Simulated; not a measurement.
**Ho: density, localisation and related maps**

The calculation's input:

```
crystal:
  lattice:
    - [0.0, 2.4775049392, 2.4775049392]
    - [2.4775049392, 0.0, 2.4775049392]
    - [2.4775049392, 2.4775049392, 0.0]
  atoms:
    - { symbol: Ho, position: [0.0, 0.0, 0.0], spin: 4.0 }
hamiltonian:
  xc: pbe
  pseudopotentials: { kind: paw }
magnetization:
  spin_polarized: true
kpoints:
  mp_grid: { grid: [9, 9, 9] }
scf:
  occupations: { method: fermi_dirac, width: 0.05 }
output:
  forces: true
  stress: true
  eigenvalues: true
  write_density: true
  write_potential: true
  elf: true
  volumetric_format: npy
```

Command:

```sh
dft run input.yaml --threads 1 --pin off --max-ram 2560MiB --backend cpu --events-out ev --progress --plain --runs-dir out
```

Below, planes, directions and counts refer to the conventional cell (a = 4.96 Å, b = 4.96 Å, c = 4.96 Å, α = 90.00°, β = 90.00°, γ = 90.00°).

Space group Fm-3m; a cell that goes back to a database of computed crystals (as listed there, or changed since), not necessarily the ambient phase; computed pressure about 3 GPa in this cell; the SCF solution may not be the lowest one; no Hubbard U on the f states and no spin–orbit coupling; the program warned that a lower state may break the symmetry and an open shell was started evenly filled; spin-polarised.

Level of theory: Kohn-Sham DFT of a periodic cell, PBE, built-in PAW.

The density is the valence pseudo-density of a PAW calculation; it isn't the true density close to the nuclei.

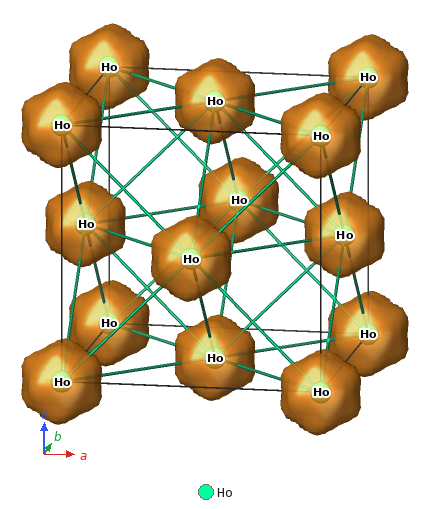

Figure 1. Isosurface of the magnetisation density (up minus down) at +0.3 e/Å³ (orange), seen slightly off an axis. Sticks mark near contacts.

Q: Describe the spin distribution.

A: The largest spin moments sit on Ho: +3.5 μB (×4) in one cell of 4 atoms: parallel main moments, as they must be, since the calculation's own cell holds one magnetic site. The cell of the calculation (1 atoms) carries 3.5 μB of net spin moment.

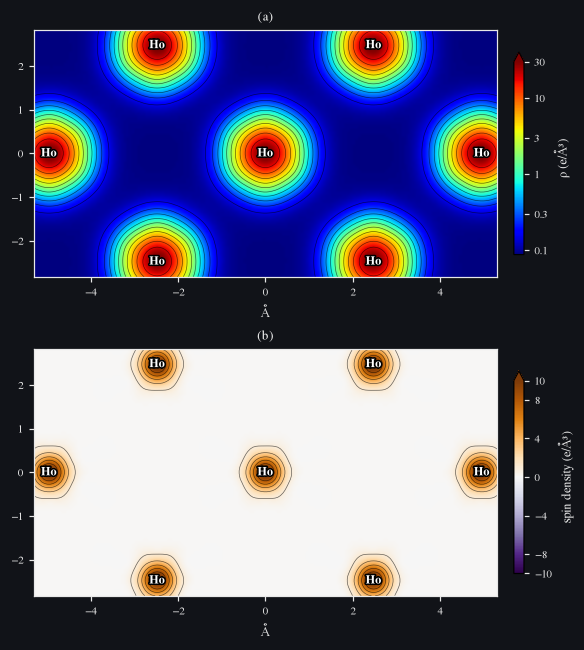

Figure 2. (a) valence pseudo-density; (b) magnetisation density (up minus down) on the (100) plane of the conventional cell.

Q: Interpret the plot.

A:
- Atoms in the plane: Ho.
- Ho–Ho (3.50 Å): ρ at the midpoint is about 0.1 e/Å³.
- Between the atoms the lowest density in this plane is 0.09 e/Å³.

Run time: a run of the PBE single point behind this needed 21 s of wall time on one thread of Intel Xeon at 2.3 GHz, with a peak memory of 0.34 GiB. The host was shared, so the time is rough. The program was a development build.
